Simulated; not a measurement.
Here is a crystal structure:

```xyz
4
Lattice="3.7288 0.0000 0.0000 -1.8644 3.2293 0.0000 0.0000 0.0000 6.1817" Properties=species:S:1:pos:R:3 pbc="T T T"
Ga    0.0000    2.1528    0.0062
Ga    1.8644    1.0764    3.0970
As    0.0000    2.1528    2.3058
As    1.8644    1.0764    5.3966
```

Summarise the structure in words.

This is GaAs. Its lattice is primitive hexagonal, its space group P6_3mc (No. 186). It belongs to the family called wurtzite. In the cell are 2 Ga, 2 As, which makes 2 formula units. Each Ga is bonded to four As in a tetrahedral arrangement at 2.29 to 2.30 Å. Each As atom has four Ga in a tetrahedral arrangement at 2.29 to 2.30 Å around it. The bonds build a three-dimensional framework.

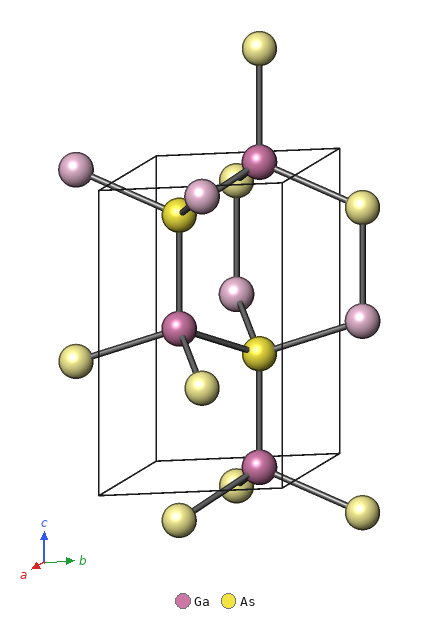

The image is a ball-and-stick drawing of a crystal, viewed slightly off an axis. The lines enclose the conventional unit cell; boundary atoms appear with their images. Neighbours across the faces are drawn wherever a bond reaches them, in fainter colours. Colours: gallium pink, arsenic yellow.

Origin of the cell: a structure listed in the Materials Project. It was relaxed with the program, DFT LDA, scalar-relativistic, plane waves, PAW under a constraint or pressure on the cell, so some stress remains.

At this level of theory the cell isn't at rest (compressed, at 18 GPa), so its distances can differ from those at equilibrium, the more so the softer the solid.

Timing: the LDA cell relaxation behind this (4 atoms in its input) took 2.3 min of wall time on one thread of Arm Neoverse V1, with a peak memory of 0.42 GiB. Launch command: `dft run input.yaml --threads 1 --pin off --max-ram 3072MiB --backend cpu --events-out ev --progress --plain --runs-dir out`. The host was shared, so the time is rough. The program was a development build.
